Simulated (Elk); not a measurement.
Sc

```
Sc
1.0
    -4.70407   -2.84414    0.00000
     1.69985   -2.84414    0.00000
     1.54899    0.92645    2.67418
Sc
2
Direct
  0.50000 0.50000 0.00000
  0.00000 0.00000 0.00000
```

Space group P-1; a structure from a database of computed crystals, not necessarily the ambient phase.

Computed with Elk 11.2.3 (patched build), Kohn-Sham DFT of a periodic cell, PBE, APW+lo with extra local orbitals.

Question: Predict the electron density and electron localisation function between the atoms.

Answer: Sc–Sc (3.23 Å): ρ is about 0.12 e/Å³ halfway; the ELF is about 0.25 at the midpoint: no shared electron pair shows on this line.
The ELF has a maximum of about 0.75 in the space between the atoms, 2.3 Å from six Sc atoms, on no atom or two-centre bond.

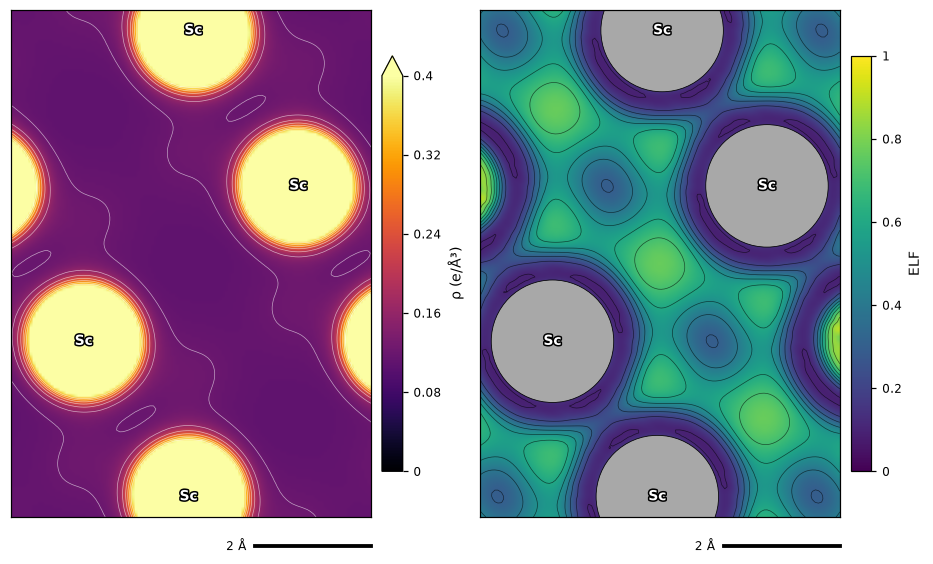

Computed electron density and electron localisation function on the (010) plane of the standardised cell, in this order. Grey discs cover the atomic cores in the ELF map. 

The calculation treats all electrons.

Time and hardware: the PBE single point behind this took 77 s on 4 threads of Arm Neoverse N1. Command: `OMP_NUM_THREADS=4 elk`. The host was shared with other jobs, which can slow a run.
